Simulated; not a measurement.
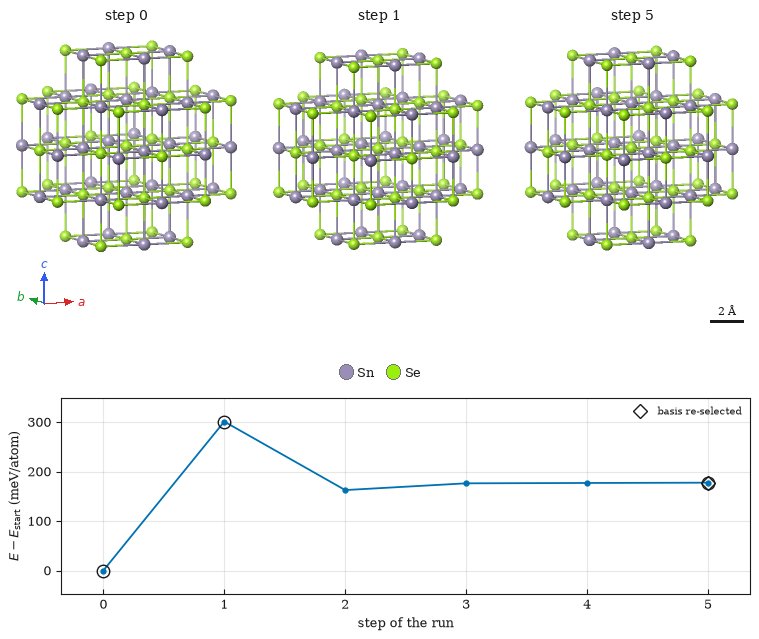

Frames of a relaxation of solid SnSe (set up in Fm-3m), marked on the history of the run. A ball-and-stick model of the conventional cell (4 times the calculation's cell), seen slightly off an axis. Lengths and directions refer to the drawn axes.

Case: relaxed at 18 GPa.

These are results of DFT PBEsol, scalar-relativistic, plane waves, PAW, not measurements.

The input:
```yaml
crystal:
  lattice:
    - [0.0, 2.8751963372, 2.8751963372]
    - [2.8751963372, 0.0, 2.8751963372]
    - [2.8751963372, 2.8751963372, 0.0]
  atoms:
    - { symbol: Sn, position: [0.0, 0.0, 0.0] }
    - { symbol: Se, position: [0.5, 0.5, 0.5] }
basis:
  ecutwfc: 420
kpoints:
  mp_grid: { grid: [8, 8, 8] }
hamiltonian:
  xc: pbesol
scf:
  occupations: { method: fixed }
output:
  forces: true
  stress: true
  eigenvalues: true
relax:
  adjacent_minimum: "off"
  f_tol: 0.001
  max_steps: 60
  cell: { stress_tol: 0.02, p_target: 18.0 }
```

Launched with:
```bash
dft run input.yaml --threads 1 --pin off --max-ram 3072MiB --backend cpu --events-out ev --progress --plain --runs-dir out
```

Q: Describe the path.

A: No atom moves by more than 0.005 Å relative to the cell. Cell: a = b = c 5.750 → 5.553 Å (−3.4 %). Volume −9.9 %. Near-neighbour distances that change, for instance: Sn1–Se2 2.875 → 2.777 Å. The space group stays Fm-3m (No. 225). The energy rises by 177 meV per atom in 4 accepted moves (5 points after the start). With the target pressure of 18 GPa, the enthalpy E + pV changes by −87.8 meV per atom. All forces vanish by symmetry, so only the cell relaxes. The pressure goes from 7.00 to 18.00 GPa. At 1 point the geometry stayed and the basis and grid were re-selected for the new cell (energy shift of 0.6 meV per atom at most each time). Energy changes below include the shifts from bases selected anew. From step 0 to 1: volume −13.9 %, energy +301 meV per atom. From step 1 to 5: volume +4.6 %, energy −123 meV per atom.

The PBEsol cell relaxation behind this (2 atoms in its input) took 9.8 s of wall time on one thread of Intel Xeon Platinum 8259CL (Skylake/Cascade Lake), with a peak memory of 0.41 GiB. The host was shared, so the time is rough. The program was a development build.
